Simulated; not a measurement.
```xyz
12
Lattice="4.9944 0.0000 0.0000 0.0000 4.9944 0.0000 0.0000 0.0000 4.9944" Properties=species:S:1:pos:R:3 pbc="T T T"
Zn    0.0000    2.4972    2.4972
Zn    2.4972    2.4972    0.0000
Zn    2.4972    0.0000    2.4972
Zn    0.0000    0.0000    0.0000
O     2.0600    0.4372    4.5572
O     0.4372    4.5572    2.0600
O     4.5572    2.0600    0.4372
O     2.9344    2.9344    2.9344
O     2.0600    2.0600    2.0600
O     0.4372    2.9344    4.5572
O     4.5572    0.4372    2.9344
O     2.9344    4.5572    0.4372
```

Space group Pa-3; a cell that goes back to a database of computed crystals (as listed there, or changed since), not necessarily the ambient phase; not relaxed (largest force 0.5 eV/Å); computed pressure about −11 GPa in this cell.

Computed with DFT PBEsol, scalar-relativistic, plane waves, PAW.

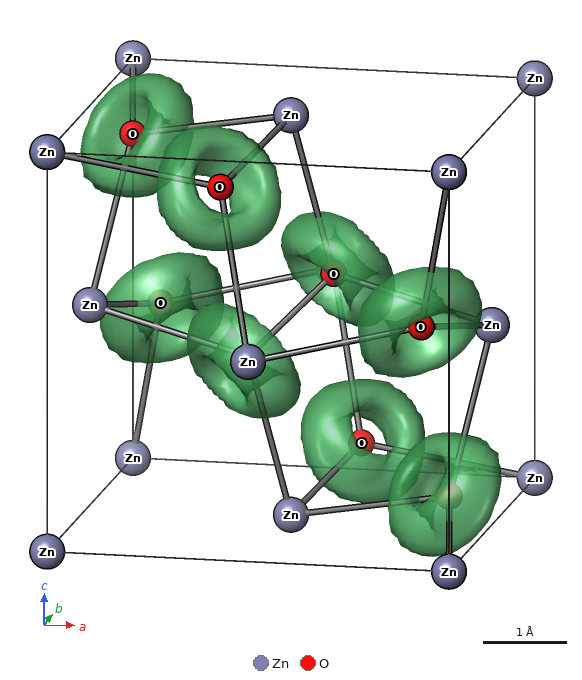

ZnO$_{2}$. Isosurface of the ELF at 0.8 (green), seen slightly off an axis. Core shells and regions of very low density are left out. Sticks mark near contacts.

Core electrons are frozen (PAW), and the valence fields are smoothed inside the atomic spheres.

### What do the ELF domains correspond to?

The surface consists of eight regions wrapped around O (the valence shell of each), counted in one cell of 12 atoms. Any copies at cell faces, edges or corners count once. Along the contacts the grid gives the following. O–O (1.51 Å): the ELF peaks at about 0.70 between the atoms. Zn–O (2.15 Å): the ELF peaks at about 0.90 in the valence shell of O, 0.6 Å from its nucleus, and is about 0.20 at the midpoint: no shared electron pair shows on this line.

Time and hardware: the PBEsol single point behind this (12 atoms in its input) took 5.6 s (wall time) on 4 threads of Intel Xeon Platinum 8259CL (Skylake/Cascade Lake), with a peak memory of 0.69 GiB. Launch command: `dft run input.yaml --threads 4 --pin off --max-ram 8192MiB --backend cpu --events-out ev --progress --plain --runs-dir out`. The host was shared with other jobs. The program was a development build.
